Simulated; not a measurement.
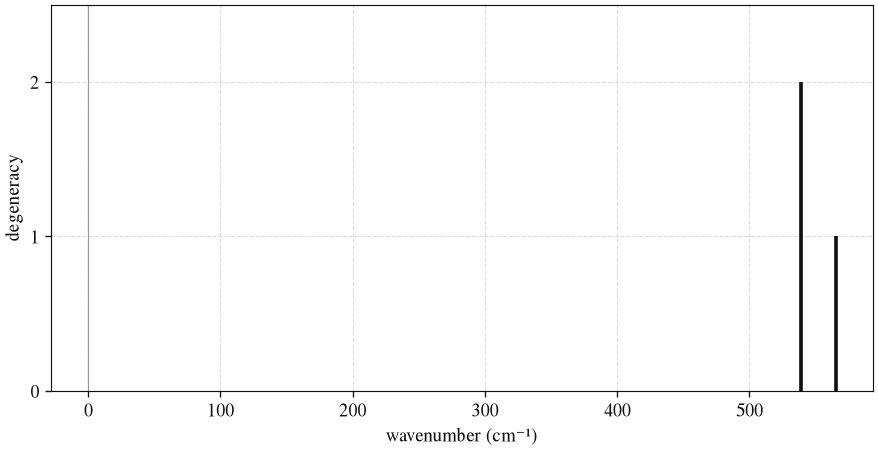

Plotted: zone-centre optical phonon frequencies (the three acoustic modes are left out).

Method: harmonic phonon frequencies at the zone centre with atoms at rest in the given cell, without the long-range term of polar modes, the three translations left out, imaginary frequencies are negative; plane waves with PAW datasets, Γ-centred k mesh. Level: LDA, no spin polarisation.

Q: For which of these solids was it computed?
A. TaN, P-6m2 (No. 187), 10.5 Å³/atom
B. AlN, P6_3mc (No. 186), 10.2 Å³/atom
C. BN, P6_3/mmc (No. 194), 8.7 Å³/atom

A: A, TaN: modes from 539.2 to 565.7 cm⁻¹. The others give: BN, modes from 50.1 to 1384.8 cm⁻¹; AlN, modes from 239.6 to 729.2 cm⁻¹.

For TaN, limits of the calculation: metal sensitive to the k mesh.

Time and hardware: 3 timed runs behind this (LDA phonon) took 1.7 to 16 min of wall time each, on one thread of AMD EPYC (Zen 3) or Intel Xeon at 2.5 GHz (Skylake/Cascade Lake). The hosts were shared, and the program was a development build.
